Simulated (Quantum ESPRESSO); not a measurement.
System: TiO₂, space group P4_2/mnm (No. 136).

Structure:
```yaml
crystal:
  lattice:
    - [4.59984, 0.00000, 0.00000]
    - [0.00000, 4.59984, 0.00000]
    - [0.00000, 0.00000, 2.95921]
  atoms:
    - { symbol: Ti, position: [0.00000, 0.00000, 0.50000] }
    - { symbol: Ti, position: [0.50000, 0.50000, 0.00000] }
    - { symbol: O, position: [0.30432, 0.30432, 0.50000] }
    - { symbol: O, position: [0.19568, 0.80432, 0.00000] }
    - { symbol: O, position: [0.80432, 0.19568, 0.00000] }
    - { symbol: O, position: [0.69568, 0.69568, 0.50000] }
```

Calculation (Quantum ESPRESSO 7.5): plane-wave DFT, no spin polarisation; energies at scaled volumes of the given cell, shape and fractions fixed, counted from the fit's minimum, third-order Birch-Murnaghan fit. Level: PBEsol.

- k mesh: 6×6×9
- occupations: Fermi–Dirac
- smearing width: 0.05 eV
- potentials: GBRV 1.5 PBEsol
- wave cutoff: 612.3 eV
- density cutoff: 4898 eV

What does the calculation give for the energy and pressure against volume? The volume takes the values 9.81, 10.02, 10.23, 10.44, 10.64, 10.85, 11.06 Å³/atom.

A third-order Birch–Murnaghan fit gives V0 = 10.33 Å³/atom, B0 = 246 GPa and B′ = 4.3. The energy is 22.43 meV/atom at volume 9.81 Å³/atom and 34.82 meV/atom at 11.06 Å³/atom; the lowest computed point is at volume 10.44 Å³/atom (0.74 meV/atom), and no other minimum shows. The pressure falls from 14.15 GPa at volume 9.81 Å³/atom to −14.57 GPa at 11.06 Å³/atom, and changes sign near 10.33 Å³/atom.

| volume (Å³/atom) | energy (meV/atom) | pressure (GPa) |
| --- | --- | --- |
| 9.81 | 22.43 | 14.15 |
| 10.02 | 7.85 | 8.00 |
| 10.23 | 0.88 | 2.46 |
| 10.44 | 0.74 | −2.50 |
| 10.64 | 6.76 | −6.96 |
| 10.85 | 18.31 | −10.97 |
| 11.06 | 34.82 | −14.57 |

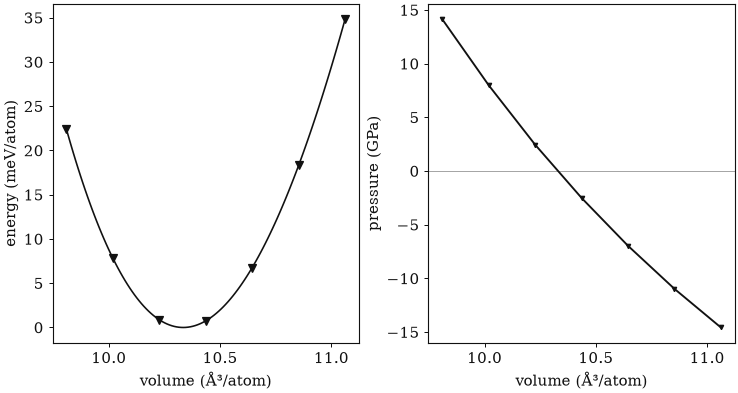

Note: the atomic fractions, and in a volume scan the shape, are frozen while scaling, which makes layered, chain and framework solids too stiff.

The PBEsol equation of state behind this (6 atoms in its input) took 4.5 min of wall time on 2 MPI ranks of Arm Neoverse V1. The command was `OMP_NUM_THREADS=1 mpirun -n 2 pw.x -nk 2 -in pw.in > pw.out`. The host was shared with other jobs.
